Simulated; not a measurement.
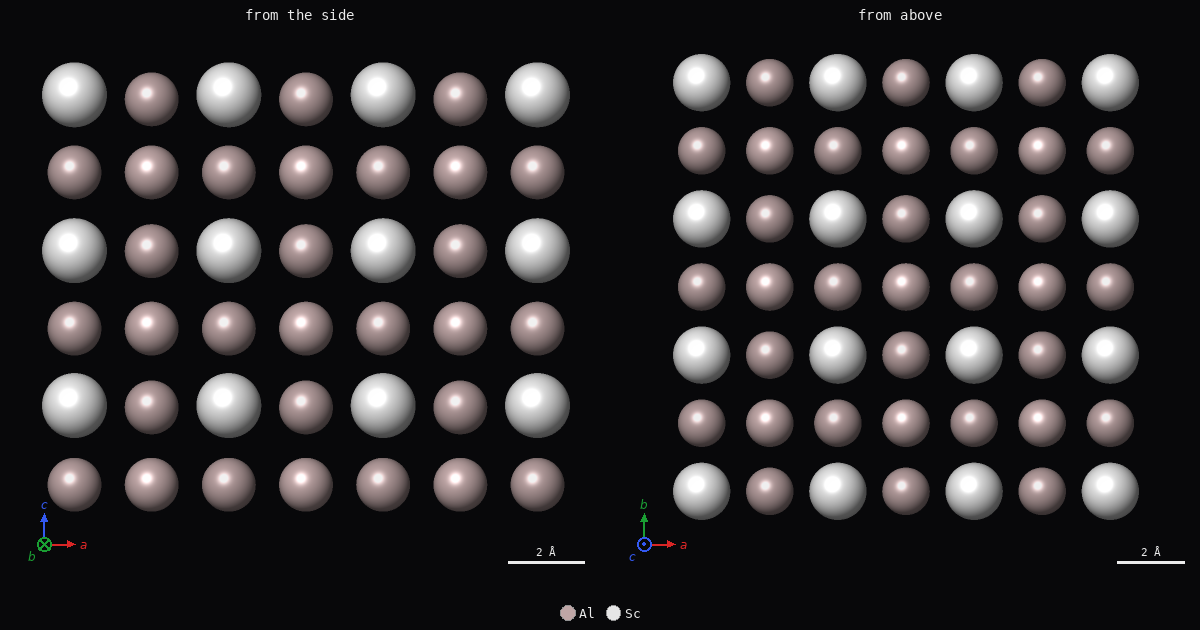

A spheres-only picture of a periodic slab, seen from the side and from above. The surface normal points up in side views; the vacuum is left out. 3×3 cells are drawn in the plane, with atoms at the edges repeated.

The cell holds 3 Sc, 9 Al. The slab was cut from bulk ScAl3 (Pm-3m).

What do the upper and lower surfaces expose?

Answer. The top face ends in Al and Sc, the bottom face in Al. The faces differ, so the slab can carry a dipole.

Read the thickness off the scale bar.

Answer. About 10 Å from the lowest to the highest atom.

State the number of planes and their content from above.

Answer. Six planes: ScAl / Al / ScAl / Al / ScAl / Al.

On which plane does the slab lie?

Answer. (1 0 0).

Calculation details: DFT r2SCAN, scalar-relativistic, plane waves, PAW; an energy cutoff of 500 eV, 9×9×1 k-mesh, Gaussian smearing of 0.1 eV, no spin polarisation.

Predict the work functions of both surfaces.

Answer. 3.70 eV at the top and 4.35 eV at the bottom.

The structure was taken from a structure based on an entry of the Materials Project, from which, or from its relaxed cell, a slab was cut. The atoms were relaxed in a fixed cell with the program, DFT r2SCAN, scalar-relativistic, plane waves, PAW.

Time and hardware: the r2SCAN relaxation behind this (12 atoms in its input) took 4.2 min of wall time on one thread of AMD EPYC 7R43 (Zen 3), with a peak memory of 1.4 GiB. Launch command: `dft run input.yaml --threads 1 --pin off --max-ram 2560MiB --backend cpu --events-out ev --progress --plain --runs-dir out`. The host was shared with other jobs. The program was a development build.
